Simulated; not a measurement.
Input file:

```
crystal:
  lattice:
    - [-4.3797259409, -4.3797259409, 4.3797259409]
    - [4.3797259409, 4.3797259409, 4.3797259409]
    - [-4.3797259409, 4.3797259409, -4.3797259409]
  atoms:
    - { symbol: Sn, position: [0.0, 0.25, 0.0] }
    - { symbol: Si, position: [0.25, 0.25, 0.75] }
    - { symbol: Si, position: [0.0, 0.5, 0.75] }
    - { symbol: Si, position: [0.5, 0.25, 0.5] }
    - { symbol: Si, position: [0.25, 0.5, 0.5] }
    - { symbol: Si, position: [0.0, 0.75, 0.5] }
    - { symbol: Si, position: [0.75, 0.25, 0.25] }
    - { symbol: Si, position: [0.5, 0.5, 0.25] }
    - { symbol: Si, position: [0.25, 0.75, 0.25] }
    - { symbol: Si, position: [0.0, 0.0, 0.25] }
    - { symbol: Si, position: [0.75, 0.5, 0.0] }
    - { symbol: Si, position: [0.5, 0.75, 0.0] }
    - { symbol: Si, position: [0.25, 0.0, 0.0] }
    - { symbol: Si, position: [0.75, 0.75, 0.75] }
    - { symbol: Si, position: [0.5, 0.0, 0.75] }
    - { symbol: Si, position: [0.75, 0.0, 0.5] }
    - { symbol: C, position: [0.25, 0.5, 0.25] }
    - { symbol: C, position: [0.5, 0.5, 0.0] }
    - { symbol: C, position: [0.25, 0.75, 0.0] }
    - { symbol: C, position: [0.75, 0.5, 0.75] }
    - { symbol: C, position: [0.5, 0.75, 0.75] }
    - { symbol: C, position: [0.25, 0.0, 0.75] }
    - { symbol: C, position: [0.0, 0.5, 0.5] }
    - { symbol: C, position: [0.75, 0.75, 0.5] }
    - { symbol: C, position: [0.5, 0.0, 0.5] }
    - { symbol: C, position: [0.25, 0.25, 0.5] }
    - { symbol: C, position: [0.0, 0.75, 0.25] }
    - { symbol: C, position: [0.75, 0.0, 0.25] }
    - { symbol: C, position: [0.5, 0.25, 0.25] }
    - { symbol: C, position: [0.0, 0.0, 0.0] }
    - { symbol: C, position: [0.75, 0.25, 0.0] }
    - { symbol: C, position: [0.0, 0.25, 0.75] }
  host:
    lattice:
      - [0.0, 2.1898629705, 2.1898629705]
      - [2.1898629705, 0.0, 2.1898629705]
      - [2.1898629705, 2.1898629705, 0.0]
    atoms:
      - { symbol: Si, position: [0.25, 0.25, 0.25] }
      - { symbol: C, position: [0.0, 0.0, 0.0] }
basis:
  ecutwfc: 420
  xc_grid: 2
kpoints:
  mp_grid: { grid: [2, 2, 2], shift: [0.5, 0.5, 0.5] }
hamiltonian:
  xc: pbe
scf:
  occupations: { method: gaussian, width: 0.02 }
output:
  forces: true
  stress: false
  eigenvalues: true
  charged_corrections: { defect_position: [0.0, 0.25, 0.0] }
  write_density: true
  write_potential: true
  elf: true
  volumetric_format: npy
relax:
  adjacent_minimum: "off"
  f_tol: 0.03
  max_steps: 40
```

Launched as:

```sh
dft run input.yaml --threads 8 --pin off --max-ram 16384MiB --backend cpu --events-out ev --progress --plain --runs-dir out
```

The fields are those of the relaxed geometry.

Level of theory: DFT PBE, scalar-relativistic, plane waves, PAW.

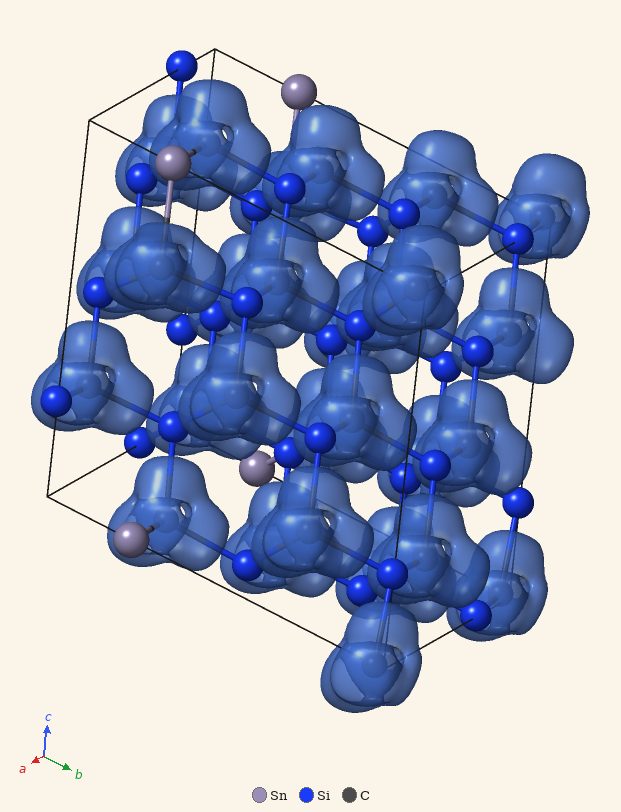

Si$_{15}$SnC$_{16}$ (cell with a defect). Isosurface of the ELF at 0.7 (blue), seen slightly off an axis. Core shells and regions of very low density are left out. Sticks mark near contacts.

What do the ELF domains correspond to?

At this value the surface marks out 16 regions on C in which the atom's valence shell and bonds are merged, counted in one cell of 32 atoms. Any copies at cell faces, edges or corners count once. Along the contacts the grid gives the following. Si–C (1.86 Å): the ELF peaks at about 0.95 between the atoms: a shared electron pair. Sn–C (2.10 Å): the ELF peaks at about 0.80 in the valence shell of C, 0.7 Å from its nucleus, and is about 0.45 at the midpoint.

Time and hardware: the PBE relaxation behind this (32 atoms in its input) took 8.1 s on 8 threads of Arm Neoverse V1, with a peak memory of 0.72 GiB. The machine was shared, and the program was a development build.
